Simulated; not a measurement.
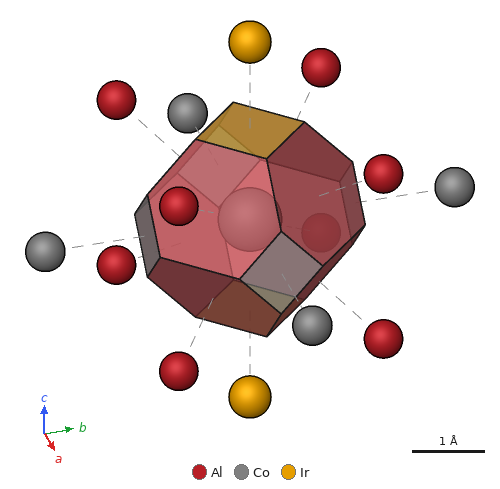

Voronoi cell (the region closer to this atom than to any other), computed from the atomic positions without radii. Central atom: Co (1c) in Al₄CoIr₃; faces take the colour of the neighbour behind them. Origin: the end point of a relaxation with DFT PBE, scalar-relativistic, plane waves, PAW.

Al4CoIr3, space group P4/mmm (No. 123), a = 2.982 Å, b = 2.982 Å, c = 11.875 Å, α = 90.00°, β = 90.00°, γ = 90.00°

| site | Wyckoff | x | y | z |
| --- | --- | --- | --- | --- |
| Al1 | 2g | 0.0000 | 0.0000 | 0.8867 |
| Co | 1c | 0.5000 | 0.5000 | 0.0000 |
| Ir1 | 2h | 0.5000 | 0.5000 | 0.2437 |
| Al2 | 2g | 0.0000 | 0.0000 | 0.3711 |
| Ir2 | 1d | 0.5000 | 0.5000 | 0.5000 |

> Give the Voronoi index ⟨n3,n4,n5,n6,…⟩ (numbers of faces with 3, 4, 5, 6 … edges).

14 faces, index ⟨0,6,0,8⟩: topologically a truncated octahedron, as in the body-centred cubic structure.

> Which neighbours share a face with the central atom?

8 Al (81 % of the solid angle), 4 Co (11 % of the solid angle) and 2 Ir (8 % of the solid angle).

> What is the volume of this Voronoi cell?

12.3 Å³, against a mean of 13.2 Å³ per atom in this structure.

Timing: the PBE cell relaxation behind this (8 atoms in its input) took 64 s (wall time) on 2 threads of Intel Xeon Platinum 8488C (Sapphire Rapids), with a peak memory of 0.69 GiB. Launch command: `dft run input.yaml --threads 2 --pin off --max-ram 5120MiB --backend cpu --events-out ev --progress --plain --runs-dir out`. The host was shared, so the time is rough. The program was a development build.
